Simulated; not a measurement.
# Ba: what the fields show

```cif
data_structure
_symmetry_space_group_name_H-M 'P 1'
_symmetry_Int_Tables_number 1
_cell_length_a 4.1729
_cell_length_b 4.1739
_cell_length_c 3.8469
_cell_angle_alpha 90.000
_cell_angle_beta 90.000
_cell_angle_gamma 119.992
_cell_volume 58.03
loop_
_atom_site_label
_atom_site_type_symbol
_atom_site_fract_x
_atom_site_fract_y
_atom_site_fract_z
_atom_site_occupancy
Ba1 Ba 0.00000 0.00000 0.00000 1
```

Space group P6/mmm.

Level of theory: DFT PBE+D3(BJ), scalar-relativistic, plane waves, PAW.

The density is the valence pseudo-density of a PAW calculation; it isn't the true density close to the nuclei.

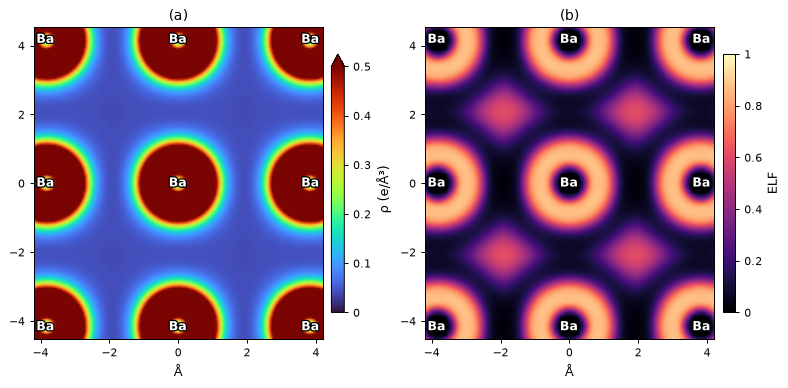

Figure 1. (a) valence pseudo-density; (b) electron localisation function on the (11̄0) plane of the conventional cell.

### What do the fields say about this system?

The section cuts through Ba sites. Ba–Ba (3.85 Å): ρ is about 0.04 e/Å³ halfway; the ELF is about 0 at the midpoint: no localised pair shows between them. Ba–Ba (4.17 Å): ρ at the midpoint is about 0.04 e/Å³; the ELF is about 0.05 at the midpoint (no localised pair shows between them). Between the atoms the lowest density in this plane is 0.04 e/Å³. The features right at Ba lie inside the PAW spheres, where the map follows smoothed inner orbitals and isn't to be read closely.

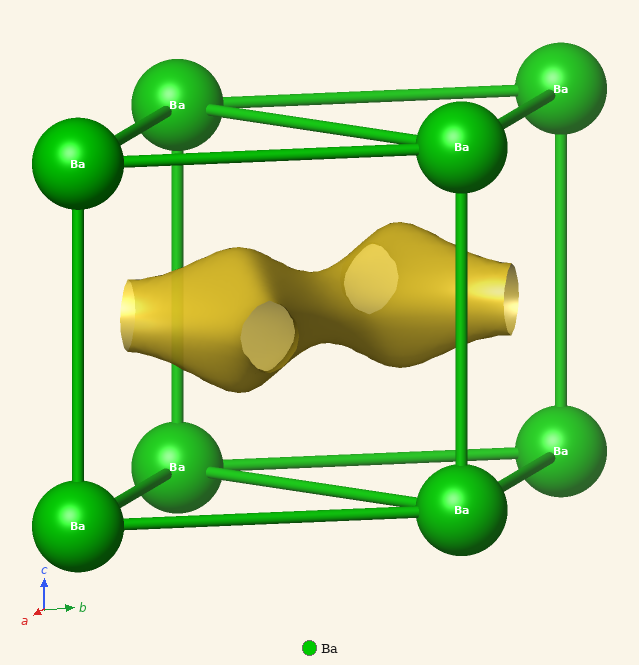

Figure 2. Isosurface of the ELF at 0.55 (yellow), seen slightly off an axis. Only the valence region is drawn (cores and ρ < 0.01 e/Å³ removed). Sticks mark near contacts.

### Describe the localisation domains.

The surface consists of sheets that run through the cell in two directions, counted in one cell of 1 atoms. Any copies at cell faces, edges or corners count once. There are no localised bonds or lone pairs at this value.

### Does the calculation make it a metal, or give it a gap?

It has no gap at the Fermi level in this calculation.

Cost: a run of the PBE+D3(BJ) cell relaxation behind this took 37 s of wall time on 4 threads of Intel Xeon Platinum 8259CL (Skylake/Cascade Lake), with a peak memory of 0.58 GiB. The command was `dft run input.yaml --threads 4 --pin off --max-ram 9216MiB --backend cpu --events-out ev --progress --plain --runs-dir out`. The host was shared, so the time is rough. The program was a development build.
